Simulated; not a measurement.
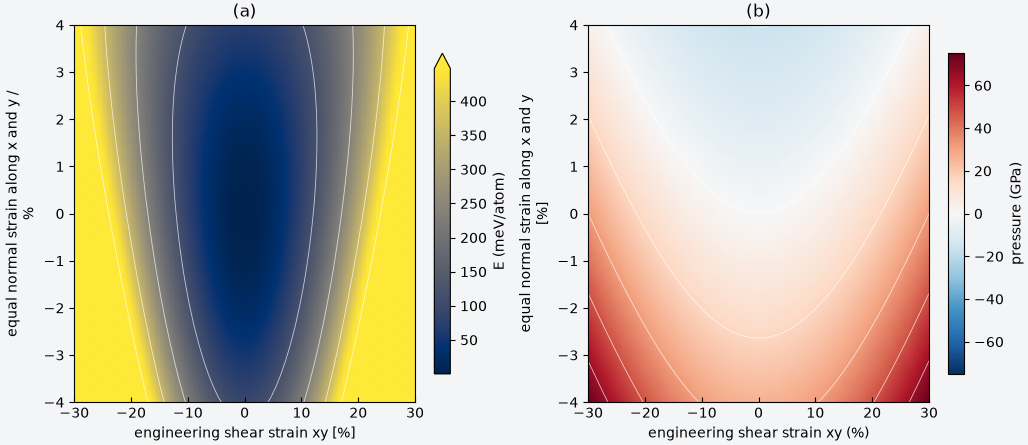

Rh (Fm-3m, No. 225; 1 atom in the cell). The energy is mapped over two homogeneous strains (x, y and z along the cube axes). The first coordinate is: engineering shear strain xy; the second: equal normal strain along x and y. Nothing is relaxed (symmetry fixes all fractional coordinates). The scan uses a 7 × 7 grid; 28 points were computed and 21 follow by symmetry. Points are written as (first, second). All energies are given in meV/atom relative to the lowest grid point. All numbers below come from DFT PBE, scalar-relativistic, plane waves, PAW. Settings: cutoff 420 eV, k-mesh 20×20×20, gaussian smearing 0.15 eV, no spin polarisation.

Panel (a) is the energy and panel (b) the computed pressure on the same grid.

Drawn: a smooth colour map with a few white contour lines, one colour for all values above the top of the scale. Between grid points the surface is interpolated.

Question: How does the pressure vary over the map, and what is it at the lowest grid point?

Answer: It runs from −16 GPa at (0 %, 4.00 %) to 75 GPa at (−30 %, −4.00 %). At the lowest grid point, (0 %, 0.00 %), it is 0 GPa.

| second ↓, first → | −30 | −20 | −10 | 0 | 10 | 20 | 30 |
| --- | --- | --- | --- | --- | --- | --- | --- |
| 4.00 | 4 | −7 | −14 | −16 | −14 | −7 | 4 |
| 2.67 | 12 | −1 | −9 | −12 | −9 | −1 | 12 |
| 1.33 | 21 | 6 | −3 | −6 | −3 | 6 | 21 |
| 0.00 | 32 | 14 | 3 | 0 | 3 | 14 | 32 |
| −1.33 | 44 | 23 | 11 | 7 | 11 | 23 | 44 |
| −2.67 | 59 | 34 | 21 | 16 | 21 | 34 | 59 |
| −4.00 | 75 | 47 | 31 | 26 | 31 | 47 | 75 |

PAW datasets: the set soft_1.

Time and hardware: the run behind this took 6.1 min (wall time) on one thread of Arm Neoverse V1. Launch command: `dft run input.yaml --threads 1 --pin off --max-ram 2048MiB --backend cpu --events-out ev --progress --plain --runs-dir out`. The host was shared with other jobs. The program was a development build.
